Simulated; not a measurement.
## Mn₃Si: one change and its effect

System: Mn₃Si (Fm-3m, 4 atoms in the cell).
Method of run A: Kohn-Sham DFT of a periodic cell, B3LYP, built-in PAW, spin-polarised.

The structure derives from an entry of the Crystallography Open Database. Text and figures count atoms from 1; the logs count them from 0 in places.

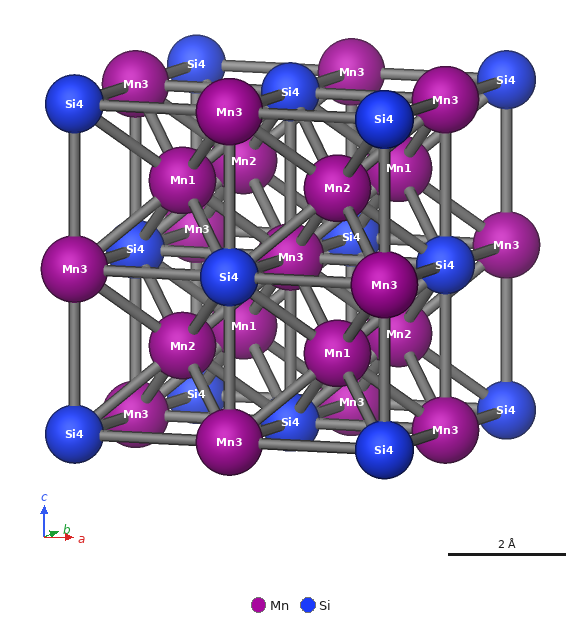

The structure (ball-and-stick view of the cell 4 times as large as that of the calculation, set on its symmetry axes, seen at an oblique angle; atoms are numbered from 1 in the order of the input). An atom can appear more than once, as a periodic image.

### The input, run A
```yaml
crystal:
  lattice:
    - [0.0, 2.861, 2.861]
    - [2.861, 0.0, 2.861]
    - [2.861, 2.861, 0.0]
  atoms:
    - { symbol: Mn, position: [0.75, 0.75, 0.75], spin: 4.0 }
    - { symbol: Mn, position: [0.25, 0.25, 0.25], spin: 4.0 }
    - { symbol: Mn, position: [0.5, 0.5, 0.5], spin: 4.0 }
    - { symbol: Si, position: [0.0, 0.0, 0.0] }
hamiltonian:
  xc: b3lyp
  pseudopotentials: { kind: paw }
magnetization:
  spin_polarized: true
kpoints:
  mp_grid: { grid: [4, 4, 4] }
scf:
  occupations: { method: fermi_dirac, width: 0.05 }
output:
  forces: true
  stress: true
  eigenvalues: true
```

Command:
```bash
dft run input.yaml --threads 2 --pin off --max-ram 5632MiB --backend cpu --events-out ev --progress --plain --runs-dir out
```

Hardware: 2 threads of AMD EPYC (Zen 5), 16 GiB of memory available, shared host.

### Output, shortened to warnings, some set-up lines, iterations and results (run A)
```
Warning: output.stress: scf.convergence.dr2_threshold = 1e-7 eV (the SCF's general default) is looser than the 4e-10 eV advised for a printed stress (1e-10 eV for each atom of the cell: 4). What an SCF threshold leaves in a stress goes as its square root, and in the free energy as the threshold itself, and one threshold admits the most on a small cell: of the crystals measured, under no hybrid …
Warning: output.stress: scf.exx.energy_threshold = 1e-6 eV is looser than the 4e-8 eV advised for a stress under a hybrid functional (1e-8 eV for each atom of the cell: 4). Every SCF of the exchange loop can meet its threshold on dr2 while the loop round them stops early: no threshold on dr2 bounds what that leaves in the stress. Set scf.exx.energy_threshold to 4e-8 eV or tighter. The threshold …
Basis set: ecut = 420 eV, 941 PW (Γ), exchange–correlation on 60×60×60 points (8 copies of the dense FFT grid, shifted against one another)
Symmetry: 48 space group operations
k-points: 8 of 64
Initial density: superposition of atomic densities (chi_scale 0.1, normalization cell)
[...]
SCF iter   1: F=—  HF=-12351.009658 eV  |F-HF|=—  |Δ(HF+E_count)|=         —  Δρ=1.14e-1 (↑9.64e-2 ↓1.14e-1)  dr2=2.07e0  dr2_m=4.44e0  M=8.079 μB ∫|m|=8.336 μB  β_m=0.30  …
SCF iter   2: F=—  HF=-12351.731276 eV  |F-HF|=—  |Δ(HF+E_count)|=   7.22e-1  Δρ=1.00e-1 (↑1.00e-1 ↓9.31e-2)  dr2=1.56e0  dr2_m=3.65e0  M=7.406 μB ∫|m|=7.702 μB  β_m=0.30  …
SCF iter   3: F=—  HF=-12352.178593 eV  |F-HF|=—  |Δ(HF+E_count)|=   4.47e-1  Δρ=7.56e-2 (↑7.56e-2 ↓7.25e-2)  dr2=4.34e-1  dr2_m=2.29e0  M=7.115 μB ∫|m|=7.412 μB  β_m=0.30  …
SCF iter   4: F=—  HF=-12352.416907 eV  |F-HF|=—  |Δ(HF+E_count)|=   2.38e-1  Δρ=6.33e-2 (↑6.33e-2 ↓6.27e-2)  dr2=1.29e-1  dr2_m=1.68e0  M=6.748 μB ∫|m|=7.065 μB  β_m=0.30  …
SCF iter   5: F=—  HF=-12352.611697 eV  |F-HF|=—  |Δ(HF+E_count)|=   1.95e-1  Δρ=5.21e-2 (↑4.93e-2 ↓5.21e-2)  dr2=1.31e-2  dr2_m=1.10e0  M=6.548 μB ∫|m|=6.861 μB  β_m=0.30  …
[... 249 lines ...]
SCF iter   5: F=—  HF=-12350.637800 eV  |F-HF|=—  |Δ(HF+E_count)|=   2.68e-7  Δρ=8.91e-6 (↑6.08e-6 ↓8.91e-6)  dr2=3.52e-8  dr2_m=1.22e-8  M=3.000 μB ∫|m|=3.632 μB  β_m=0.63  …
SCF iter   6: F=—  HF=-12350.637800 eV  |F-HF|=—  |Δ(HF+E_count)|=   7.05e-8  Δρ=2.63e-6 (↑1.85e-6 ↓2.63e-6)  dr2=4.76e-9  dr2_m=9.40e-10  M=3.000 μB ∫|m|=3.632 μB  β_m=0.73  …
SCF iter   7: F=—  HF=-12350.637800 eV  |F-HF|=—  |Δ(HF+E_count)|=   5.18e-9  Δρ=1.89e-6 (↑6.96e-7 ↓1.89e-6)  dr2=2.17e-9  dr2_m=4.29e-10  M=3.000 μB ∫|m|=3.632 μB  β_m=0.86  …
SCF iter   8: F=-12350.637800 eV  HF=-12350.637800 eV  |F-HF|=1.51e-10  |Δ(HF+E_count)|=   1.79e-9  Δρ=1.35e-6 (↑1.35e-6 ↓6.67e-7)  dr2=3.80e-10  dr2_m=4.31e-10  M=3.000 μB …
SCF 10 converged in 8 iterations: F = -12350.637800 eV  dr2 = 3.80e-10
  Residual-converged pass: ⟨swp⟩=3.0  Hψ=1108  notcnv=0  max |occ|·‖R‖ = 8.7e-7 eV (tolerance 8.8e-7 eV)  dr2=3.88e-10  dr2_m=4.39e-10  dr2_onsite=3.32e-10  max |Δocc| = 1.2e-13
hybrid outer 9: dexx = +3.253e-8 eV, tail = 1.06e-8 eV, Δε = 2.13e-4 eV (about 3.39e-4 eV left of the loop's levels), ΔF = 4.63e-18 eV/Å (tail 3.07e-18)
at 2 of the mixer's solves, all of them in the SCFs whose states led to this one, it left a direction of its history that read negative out of its fit and stepped the other way along it
this state was not tested for a lower state beside it, because the functional holds exact exchange (a hybrid, or Hartree-Fock), whose exchange loop this test does not read (fock_operator); the stability check (scf.self_checks: high) cannot read this state: a pseudopotential is PAW: the check reads …
hybrid SCF converged: 9 outer / 149 inner (+100 warm-up), last move |dexx| = 3.25e-8 eV, tail = 1.06e-8 eV
Magnetization: 3.0000 μB (26.0000 up, 23.0000 down)
Absolute magnetization: 3.7990 μB (∫|ρ↑−ρ↓|, with the PAW one-centre terms)
Spin contamination: 0.4224 ħ² per cell (⟨S²⟩ above its minimum at these occupations)
Per-site moments (μB) at R_I (Å): [(1.1608397208694803, 1.0220507055937524), (1.1608397208694807, 1.0220507055937527), (0.783913520232815, 1.0220507055937524), (-0.07622800241402572, 1.0220507055937524)]
Free energy (F): -12350.637800 eV
Frozen-core exchange: fock
Harris-Foulkes:  -12350.637800 eV  (|F-HF|=1.51e-10)
Internal energy: -12350.633758 eV  (E = F + TS)
E sigma→0 (E₀):  -12350.635779 eV
Entropy (-TS):   -0.004042 eV (-1.010 meV/atom)
Fermi energy:    17.827675 eV
--- Per-component energies (eV) ---
  E_band       = -670.069955
  E_kinetic    = 970.985853
  E_local      = -5740.103902  (includes V_loc(G=0)·N_el)
  E_nonlocal   = 740.342760
  E_hartree    = 2428.926406
  E_xc         = -327.014558
  E_vxc        = -397.094401  (∫ρ·V_xc dr)
  E_exx        = -172.627658  (= α·E_x^exact, valence–valence)
  E_paw        = -4332.489466  (= ΣΔE_a)
  E_vpaw       = -756.797457  (= ΣTr[D̂ρ^β])
  E_aug_tail   = -0.000022  (compensation charges beyond the density's cutoff)
  E_ewald      = -5918.267432
  E_core_change = -0.385739  (= ΣΔE_core)
  E_smearing   = -0.004042  (= −TS)
  E_closure    = -0.000000  (closes the sum)
  Σ components = -12350.637800   (vs F -12350.637800, Δ=1.82e-12)
--- Forces (eV/Å), atoms counted from 1 ---
  atom   1  Mn    -0.00000000     0.00000000     0.00000000
  atom   2  Mn     0.00000000     0.00000000     0.00000000
  atom   3  Mn     0.00000000    -0.00000000    -0.00000000
  atom   4  Si    -0.00000000     0.00000000    -0.00000000
  max |Σ_I F_I| component: 5.78e-18 eV/Å
--- Stress (GPa, compression-positive) ---
[...]
```

The input of run B differs as follows (lines with − go, lines with + come):
```diff
-  xc: b3lyp
+  xc: pbe0
```

What does this change do to the results?

The total energies belong to different methods, so their difference says nothing on which is more stable or more accurate. The pressure goes from −11.60 to −13.36 GPa. The functional changes from b3lyp to PBE0.

### Output, shortened to warnings, some set-up lines, iterations and results (run B)
```
Warning: output.stress: scf.convergence.dr2_threshold = 1e-7 eV (the SCF's general default) is looser than the 4e-10 eV advised for a printed stress (1e-10 eV for each atom of the cell: 4). What an SCF threshold leaves in a stress goes as its square root, and in the free energy as the threshold itself, and one threshold admits the most on a small cell: of the crystals measured, under no hybrid …
Warning: output.stress: scf.exx.energy_threshold = 1e-6 eV is looser than the 4e-8 eV advised for a stress under a hybrid functional (1e-8 eV for each atom of the cell: 4). Every SCF of the exchange loop can meet its threshold on dr2 while the loop round them stops early: no threshold on dr2 bounds what that leaves in the stress. Set scf.exx.energy_threshold to 4e-8 eV or tighter. The threshold …
Basis set: ecut = 420 eV, 941 PW (Γ), exchange–correlation on 60×60×60 points (8 copies of the dense FFT grid, shifted against one another)
Symmetry: 48 space group operations
k-points: 8 of 64
Initial density: superposition of atomic densities (chi_scale 0.1, normalization cell)
[...]
SCF iter   1: F=—  HF=-12330.743048 eV  |F-HF|=—  |Δ(HF+E_count)|=         —  Δρ=1.07e-1 (↑1.07e-1 ↓1.05e-1)  dr2=1.69e0  dr2_m=4.50e0  M=8.162 μB ∫|m|=8.415 μB  β_m=0.30  …
SCF iter   2: F=—  HF=-12331.511689 eV  |F-HF|=—  |Δ(HF+E_count)|=   7.69e-1  Δρ=9.77e-2 (↑9.77e-2 ↓8.64e-2)  dr2=1.21e0  dr2_m=3.36e0  M=7.583 μB ∫|m|=7.877 μB  β_m=0.30  …
SCF iter   3: F=—  HF=-12331.984768 eV  |F-HF|=—  |Δ(HF+E_count)|=   4.73e-1  Δρ=7.77e-2 (↑7.77e-2 ↓7.10e-2)  dr2=5.19e-1  dr2_m=2.29e0  M=7.187 μB ∫|m|=7.495 μB  β_m=0.30  …
SCF iter   4: F=—  HF=-12332.447778 eV  |F-HF|=—  |Δ(HF+E_count)|=   4.63e-1  Δρ=7.40e-2 (↑5.31e-2 ↓7.40e-2)  dr2=2.35e0  dr2_m=1.25e0  M=7.025 μB ∫|m|=7.369 μB  β_m=0.30  …
SCF iter   5: F=—  HF=-12332.429567 eV  |F-HF|=—  |Δ(HF+E_count)|=   1.82e-2  Δρ=5.43e-2 (↑4.34e-2 ↓5.43e-2)  dr2=3.02e-1  dr2_m=9.68e-1  M=6.703 μB ∫|m|=7.047 μB  β_m=0.30  …
[... 328 lines ...]
SCF iter   2: F=—  HF=-12327.936469 eV  |F-HF|=—  |Δ(HF+E_count)|=   6.33e-9  Δρ=1.94e-6 (↑1.94e-6 ↓1.58e-6)  dr2=8.90e-10  dr2_m=1.16e-9  M=3.001 μB ∫|m|=4.504 μB  β_m=0.38  …
SCF iter   3: F=—  HF=-12327.936469 eV  |F-HF|=—  |Δ(HF+E_count)|=  9.60e-10  Δρ=1.59e-6 (↑1.11e-6 ↓1.59e-6)  dr2=8.16e-10  dr2_m=5.88e-10  M=3.001 μB ∫|m|=4.504 μB  β_m=0.42 …
SCF iter   4: F=—  HF=-12327.936469 eV  |F-HF|=—  |Δ(HF+E_count)|=  5.07e-10  Δρ=8.70e-7 (↑8.70e-7 ↓4.68e-7)  dr2=1.34e-10  dr2_m=1.79e-10  M=3.001 μB ∫|m|=4.504 μB  β_m=0.50 …
SCF iter   5: F=-12327.936469 eV  HF=-12327.936469 eV  |F-HF|=7.28e-12  |Δ(HF+E_count)|=  6.73e-11  Δρ=3.21e-7 (↑3.21e-7 ↓2.95e-7)  dr2=2.90e-12  dr2_m=4.04e-11  M=3.001 μB …
SCF 27 converged in 5 iterations: F = -12327.936469 eV  dr2 = 2.90e-12
  Residual-converged pass: ⟨swp⟩=3.0  Hψ=1193  notcnv=0  max |occ|·‖R‖ = 3.7e-7 eV (tolerance 3.8e-7 eV)  dr2=3.26e-12  dr2_m=4.19e-11  dr2_onsite=2.86e-11  max |Δocc| = 2.8e-14
hybrid outer 26: dexx = +6.542e-9 eV, tail = 4.82e-9 eV, Δε = 1.30e-4 eV (about 6.31e-4 eV left of the loop's levels), ΔF = 3.01e-17 eV/Å (tail 1.46e-16)
this state was not tested for a lower state beside it, because the functional holds exact exchange (a hybrid, or Hartree-Fock), whose exchange loop this test does not read (fock_operator); the stability check (scf.self_checks: high) cannot read this state: a pseudopotential is PAW: the check reads …
hybrid SCF converged: 26 outer / 211 inner (+100 warm-up), last move |dexx| = 6.54e-9 eV, tail = 4.82e-9 eV
Magnetization: 3.0013 μB (26.0007 up, 22.9993 down)
Absolute magnetization: 5.0017 μB (∫|ρ↑−ρ↓|, with the PAW one-centre terms)
Spin contamination: 1.2359 ħ² per cell (⟨S²⟩ above its minimum at these occupations)
Per-site moments (μB) at R_I (Å): [(1.5740985927526394, 1.0220507055937524), (1.5740985927526407, 1.0220507055937527), (0.056013916723447334, 1.0220507055937524), (-0.11377680813747429, 1.0220507055937524)]
Free energy (F): -12327.936469 eV
Frozen-core exchange: fock
Harris-Foulkes:  -12327.936469 eV  (|F-HF|=7.28e-12)
Internal energy: -12327.933116 eV  (E = F + TS)
E sigma→0 (E₀):  -12327.934793 eV
Entropy (-TS):   -0.003353 eV (-0.838 meV/atom)
Fermi energy:    18.028248 eV
--- Per-component energies (eV) ---
  E_band       = -713.430171
  E_kinetic    = 969.029748
  E_local      = -5727.747980  (includes V_loc(G=0)·N_el)
  E_nonlocal   = 740.347669
  E_hartree    = 2418.887187
  E_xc         = -310.634977
  E_vxc        = -379.173671  (∫ρ·V_xc dr)
  E_exx        = -216.743429  (= α·E_x^exact, valence–valence)
  E_paw        = -4282.152205  (= ΣΔE_a)
  E_vpaw       = -720.173358  (= ΣTr[D̂ρ^β])
  E_aug_tail   = -0.000021  (compensation charges beyond the density's cutoff)
  E_ewald      = -5918.267432
  E_core_change = -0.651677  (= ΣΔE_core)
  E_smearing   = -0.003353  (= −TS)
  E_closure    = 0.000000  (closes the sum)
  Σ components = -12327.936469   (vs F -12327.936469, Δ=-1.82e-12)
--- Forces (eV/Å), atoms counted from 1 ---
  atom   1  Mn    -0.00000000     0.00000000     0.00000000
  atom   2  Mn    -0.00000000     0.00000000     0.00000000
  atom   3  Mn     0.00000000    -0.00000000    -0.00000000
  atom   4  Si    -0.00000000     0.00000000    -0.00000000
  max |Σ_I F_I| component: 3.70e-17 eV/Å
--- Stress (GPa, compression-positive) ---
      -13.355573       0.000000      -0.000000
        0.000000     -13.355573      -0.000000
        0.000000       0.000000     -13.355573
  P = ⅓ Tr σ = -13.3556 GPa (-133.556 kbar)
```

### The two runs side by side

```tsv
quantity	run A	run B
outcome	converged	converged
free energy per atom (eV)	−3087.6595	−3081.9841
energy per atom, smearing taken to zero (eV)	−3087.6589	−3081.9837
gap on the mesh (eV)	0.00	0.00
net moment of the cell (μB)	3.00	3.00
absolute moment of the cell (μB)	3.80	5.00
pressure (GPa)	−11.60	−13.36
largest force (eV/Å)	0.000	0.000
irreducible k-points	8	8
plane waves at Γ	941	941
SCF iterations	–	311
```

For both runs: Warnings: no lower state was ruled out; the exchange loop's threshold is looser than advised for the stress; the SCF threshold is looser than advised for the printed stress. For run A: Points of doubt noted for this run: forces on files of another functional; state may lie high. The cell is under a tension of 11.6 GPa at this level, so it is not at its volume of zero pressure. For run B: Points of doubt noted for this run: state may lie high. The cell is under a tension of 13.4 GPa at this level, so it is not at its volume of zero pressure.

Wall-clock times with 4 atoms in the input: B3LYP single point, 42 s on 2 threads of AMD EPYC 9R45 (Zen 5); PBE0 single point, 1.8 min on 2 threads of Intel Xeon Platinum 8488C (Sapphire Rapids). This isn't a like-for-like benchmark. The machines were shared, and the program was a development build.
